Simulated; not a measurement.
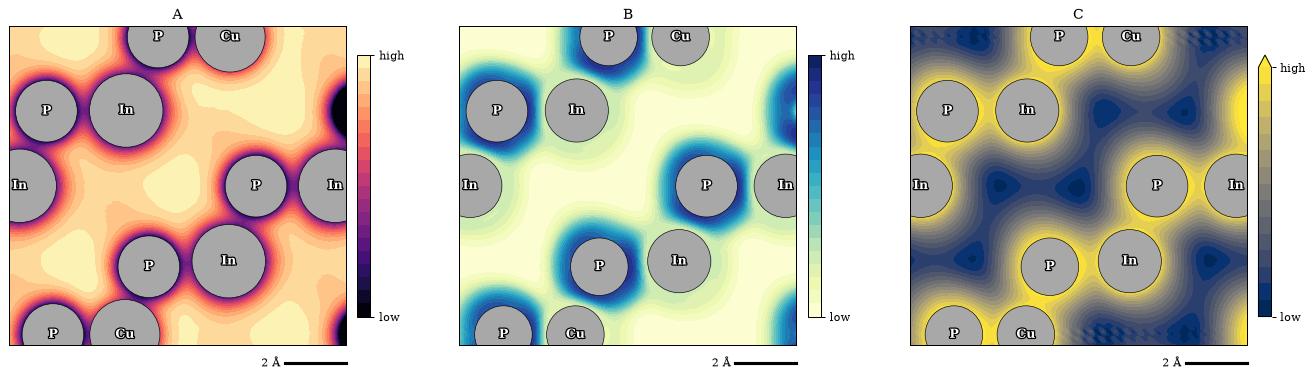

In15CuP16 (cell charge +1, with a compensating background) (cell with a defect): 3 fields on the (101̄) plane of the calculation cell, with unlabelled colour scales. Grey discs cover the atomic cores.

Spin-polarised.

Computed with DFT PBE, scalar-relativistic, plane waves, PAW.

Q: Match the panels to the quantities (electron localisation function, electrostatic potential energy of an electron and valence pseudo-density).

A: Panel A: electrostatic potential energy of an electron (low next to the atoms, rising into the space between them). Panel B: electron localisation function. Panel C: valence pseudo-density. From the grid: Cu–P (2.35 Å): ρ is about 0.47 e/Å³ halfway; the ELF peaks at about 0.90 in the valence shell of P, 0.8 Å from its nucleus, and is about 0.55 at the midpoint. In–P (2.61 Å): ρ is about 0.4 e/Å³ halfway; the ELF peaks at about 0.90 in the valence shell of P, 0.8 Å from its nucleus, and is about 0.55 at the midpoint.

The PBE relaxation behind this (32 atoms in its input) took 2.3 min on 4 threads of Arm Neoverse V1, with a peak memory of 3 GiB. The host was shared, so the time is rough. The program was a development build.
